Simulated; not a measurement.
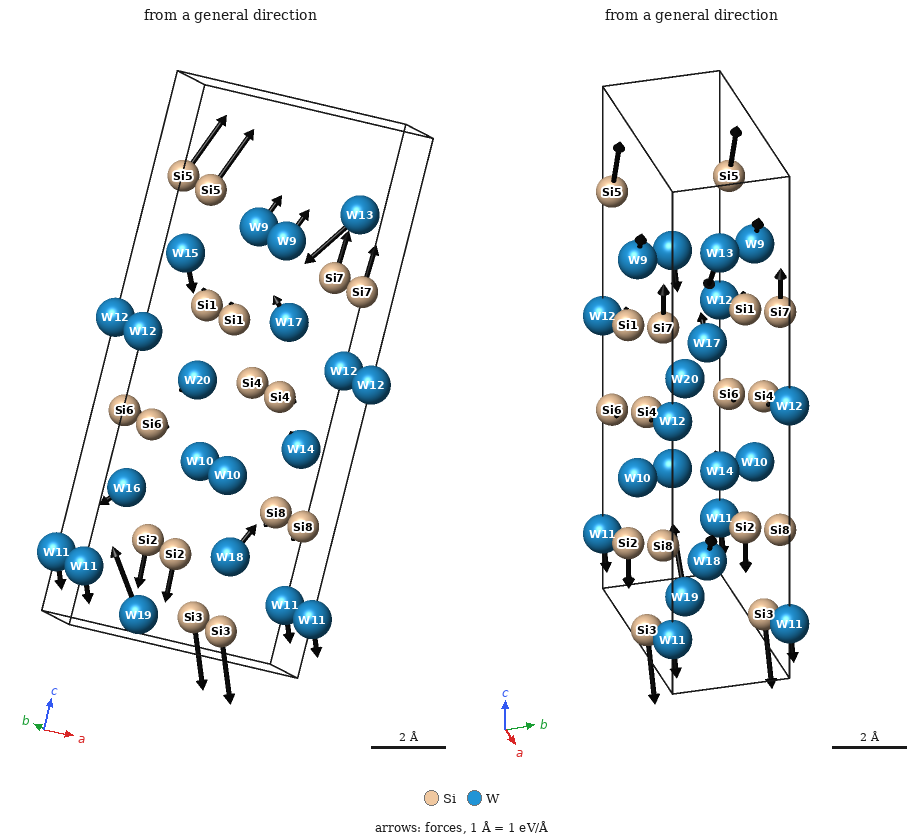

Structure drawing (spheres-only), viewed from two general directions. The simulation cell is outlined; an atom on or near a face, edge or corner is repeated at each equivalent position. The arrows are the computed forces on the atoms.

System: Si$_{2}$W$_{3}$. Level of theory and settings: DFT PBE, scalar-relativistic, plane waves, PAW, 420 eV cutoff, a 6×12×3 grid in reciprocal space, Gaussian smearing of 0.15 eV, no spin polarisation.

> Are the atoms in equilibrium?

No. The atoms still feel forces of up to about 1.6 eV/Å, far above a usual threshold of 0.01 to 0.03 eV/Å.

The model was built from a structure listed in the Materials Project. The crystal was then opened or pressed together across a cut. The program was used for an electronic-structure calculation on it.

Cost: the PBE single point behind this (20 atoms in its input) took 1.9 min of wall time on 2 threads of Intel Xeon at 2.7 GHz, with a peak memory of 1.7 GiB. The host was shared with other jobs. The program was a development build.
